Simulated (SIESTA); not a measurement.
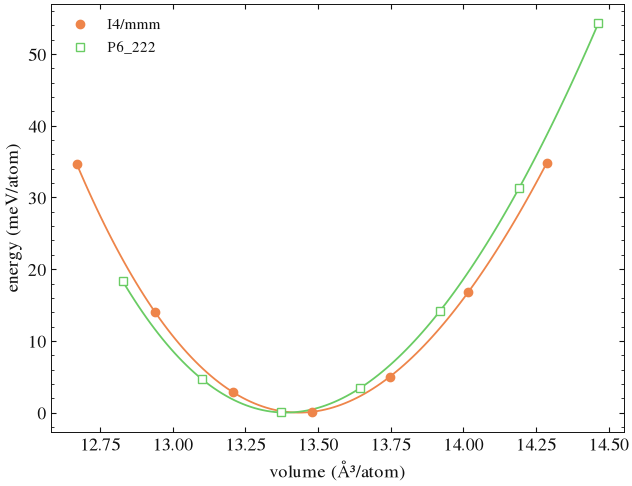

The plot gives the computed energy against volume, with one curve for each structure, for Si₂W. Each energy curve has its own zero, so the curves don't rank the structures.

Computed with SIESTA 5.4.2: DFT in numerical atomic orbitals with pseudopotentials, no spin polarisation; energies at scaled volumes of the given cell, shape and fractions fixed, counted from the fit's minimum, third-order Birch-Murnaghan fit. Level: PBEsol.

- occupations: Fermi–Dirac
- smearing width: 0.05 eV
- potentials: PseudoDojo 0.4 standard, converted to PSML, two zetas on semicore shells

Settings that differ: I4/mmm: k mesh 12×12×12; P6_222: k mesh 5×5×3.

Order the curves by fitted equilibrium volume, smallest first.

Answer. P6_222 13.389, I4/mmm 13.435 Å³/atom.

Note: mulliken charges mean little with such far-reaching orbitals; short basis over semicore shells; the atomic fractions, and in a volume scan the shape, are frozen while scaling, which makes layered, chain and framework solids too stiff.

Of two timed runs behind this (PBEsol equation of state; inputs of 3 to 9 atoms), the shorter took 17 min of wall time and the longer 31 min, on one thread of Arm Neoverse V2. The hosts were shared with other jobs, which can slow a run.
